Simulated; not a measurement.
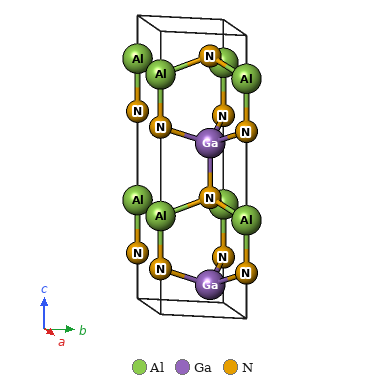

System: AlGaN₂, space group P3m1 (No. 156). The picture shows the cell.

Structure:
```
CELL_PARAMETERS angstrom
-3.11940 0.00000 0.00000
-1.55970 -2.70148 0.00000
0.00000 0.00000 10.10419
ATOMIC_POSITIONS crystal
Al 0.00000 0.00000 0.34726
Al 0.00000 0.00000 0.84726
Ga 0.66667 0.66667 0.09610
Ga 0.66667 0.66667 0.59610
N 0.66667 0.66667 0.90392
N 0.66667 0.66667 0.40392
N 0.00000 0.00000 0.16092
N 0.00000 0.00000 0.66092
```

Calculation: rigid slide of a crystal across a plane by tilting cell vector c, one fault a cell, unrelaxed, by plane-wave density functional theory with PAW datasets, free energies less that of the undisturbed cell; scalar-relativistic. Level: LDA, no spin polarisation.

| setting | value |
| --- | --- |
| wave cutoff | 420 eV |
| k mesh | 8×8×3 |
| occupations | Gaussian |
| smearing width | 0.05 eV |
| k shift | (0, 0, 0) (mesh steps) |
| start | relaxed |
| height of the cut | 0 (fraction of cell vector c) |
| slip vector | (1, 0) (multiples of cell vectors a and b) |

The points at slip 0.6, 0.7, 0.8 and 0.9 follow from computed ones by symmetry.

What does the calculation give for the fault energy against slip? The slip takes the values 0.0, 0.1, 0.2, 0.3, 0.4, 0.5, 0.6, 0.7, 0.8, 0.9.

The highest fault energy among the points, a lower bound to the barrier to rigid slip along this vector, is 2540 mJ/m² at slip 0.5; no local minimum, hence no metastable fault, shows among the points. The spacing at cut is 1.94 Å.

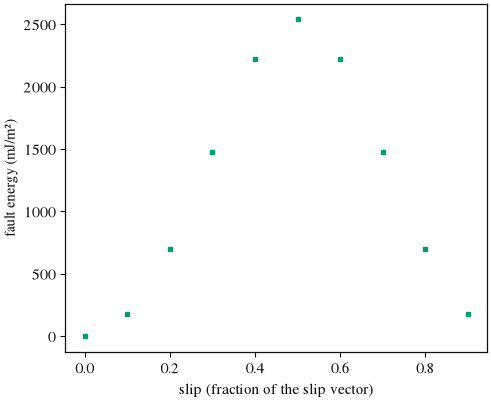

Limits of the calculation: odd k mesh can miss points on the zone edge.

Time and hardware: 6 of the runs behind this (LDA single point; inputs of 8 atoms) needed 6.2 to 23 s of wall time each (median 23 s), on 2 threads of Intel Xeon at 2.5 GHz (Skylake/Cascade Lake). Launch command: `dft run input.yaml --threads 2 --pin off --max-ram 5120MiB --backend cpu --events-out ev --progress --plain --runs-dir out`. The hosts were shared, so the times are rough. The program was a development build.
